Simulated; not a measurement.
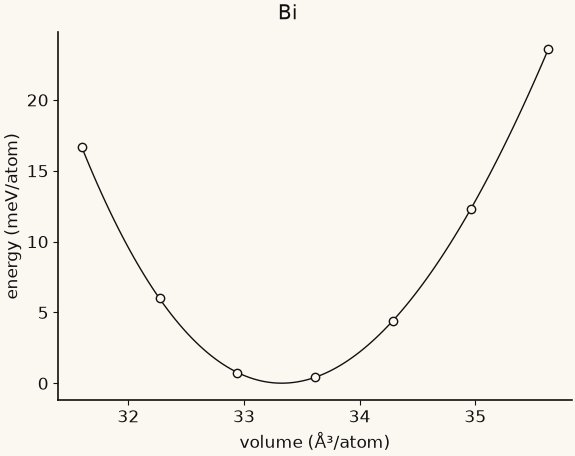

The plot gives the computed energy against volume for Bi, space group P2/m (No. 10).

Structure:
```cif
data_structure
_symmetry_space_group_name_H-M 'P 1'
_symmetry_Int_Tables_number 1
_cell_length_a 3.2384
_cell_length_b 3.2216
_cell_length_c 6.4444
_cell_angle_alpha 90.000
_cell_angle_beta 90.715
_cell_angle_gamma 90.000
_cell_volume 67.23
loop_
_atom_site_label
_atom_site_type_symbol
_atom_site_fract_x
_atom_site_fract_y
_atom_site_fract_z
_atom_site_occupancy
Bi1 Bi 0.54425 0.00000 0.74958 1
Bi2 Bi 0.45575 0.00000 0.25042 1
```

How it was computed, with an electronic-structure code: plane-wave DFT, no spin polarisation; energies at scaled volumes of the given cell, shape and fractions fixed, counted from the fit's minimum, third-order Birch-Murnaghan fit. Level: PBEsol.

- k mesh: 8×8×4
- occupations: Fermi–Dirac
- smearing width: 0.05 eV
- potentials: built-in PAW
- wave cutoff: 420 eV
- density cutoff: 1680 eV

This calculation gives: equilibrium volume 33.33 Å³/atom and bulk modulus 53.8 GPa.

Now the level changes from PBEsol to LDA. Predict the effect.

The equilibrium volume falls from 33.33 to 32.54 Å³/atom (−2.4 %) and the bulk modulus rises from 53.8 to 57.4 GPa (+6.7 %).

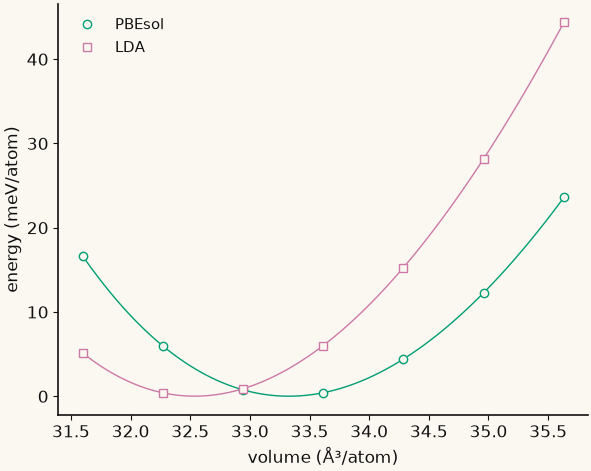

The two results together.

For both, limits of the calculation: spin-orbit coupling left out, heavy elements; the atomic fractions, and in a volume scan the shape, are frozen while scaling, which makes layered, chain and framework solids too stiff.

V0 and the bulk modulus come from third-order Birch–Murnaghan fits.

Wall times with 2 atoms in the input: PBEsol single point (7 runs), 4.1 to 5.4 s each; LDA single point (7 runs), 3.8 to 7 s each; PBEsol equation of state, 34 s; LDA equation of state, 37 s. They ran on one thread of Intel Xeon at 2.3 GHz. This isn't a like-for-like benchmark. The hosts were shared with other jobs. The program was a development build.
